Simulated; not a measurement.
System: Li3Bi.

```yaml
crystal:
  lattice:
    - [6.59148, 0.00000, 0.00000]
    - [0.00000, 6.59148, 0.00000]
    - [0.00000, 0.00000, 6.59148]
  atoms:
    - { symbol: Li, position: [0.75000, 0.25000, 0.25000] }
    - { symbol: Li, position: [0.25000, 0.75000, 0.25000] }
    - { symbol: Li, position: [0.25000, 0.25000, 0.75000] }
    - { symbol: Li, position: [0.75000, 0.75000, 0.75000] }
    - { symbol: Li, position: [0.50000, 0.00000, 0.00000] }
    - { symbol: Li, position: [0.00000, 0.50000, 0.00000] }
    - { symbol: Li, position: [0.00000, 0.00000, 0.50000] }
    - { symbol: Li, position: [0.50000, 0.50000, 0.50000] }
    - { symbol: Li, position: [0.25000, 0.25000, 0.25000] }
    - { symbol: Li, position: [0.75000, 0.75000, 0.25000] }
    - { symbol: Li, position: [0.75000, 0.25000, 0.75000] }
    - { symbol: Li, position: [0.25000, 0.75000, 0.75000] }
    - { symbol: Bi, position: [0.00000, 0.00000, 0.00000] }
    - { symbol: Bi, position: [0.50000, 0.50000, 0.00000] }
    - { symbol: Bi, position: [0.50000, 0.00000, 0.50000] }
    - { symbol: Bi, position: [0.00000, 0.50000, 0.50000] }
```

Space group Fm-3m; a cell that goes back to a database of computed crystals (as listed there, or changed since), not necessarily the ambient phase; started from the database structure prototype, which need not be the ambient phase; changed on purpose from its base cell (hydrostatic strain -1.6%).

Level of theory: DFT, r2SCAN, plane waves, PAW.

Question: What will maps of the valence pseudo-density and electron localisation function show?

Answer: Li–Bi (2.85 Å): ρ at the midpoint is about 0.23 e/Å³; the ELF peaks at about 0.60 in the valence shell of Bi, 1.5 Å from its nucleus, and is about 0.60 at the midpoint.
Li–Bi (3.30 Å): the density is about 0.14 e/Å³ at the midpoint; the ELF peaks at about 0.65 in the valence shell of Bi, 1.6 Å from its nucleus, and is about 0.65 at the midpoint.

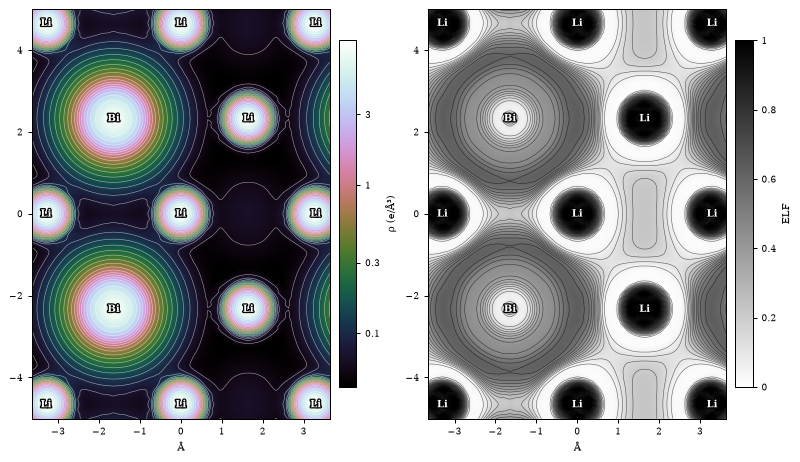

Computed valence pseudo-density and electron localisation function on the (110) plane of the conventional cell, in this order. 

The density is the valence pseudo-density of a PAW calculation; it isn't the true density close to the nuclei.

Run time: the r2SCAN single point behind this (4 atoms in its input) took 2.8 s on 4 threads of Arm Neoverse N1, with a peak memory of 0.54 GiB. The command was `dft run input.yaml --threads 4 --pin off --max-ram 4608MiB --backend cpu --events-out ev --progress --plain --runs-dir out`. The host was shared, so the time is rough. The program was a development build.
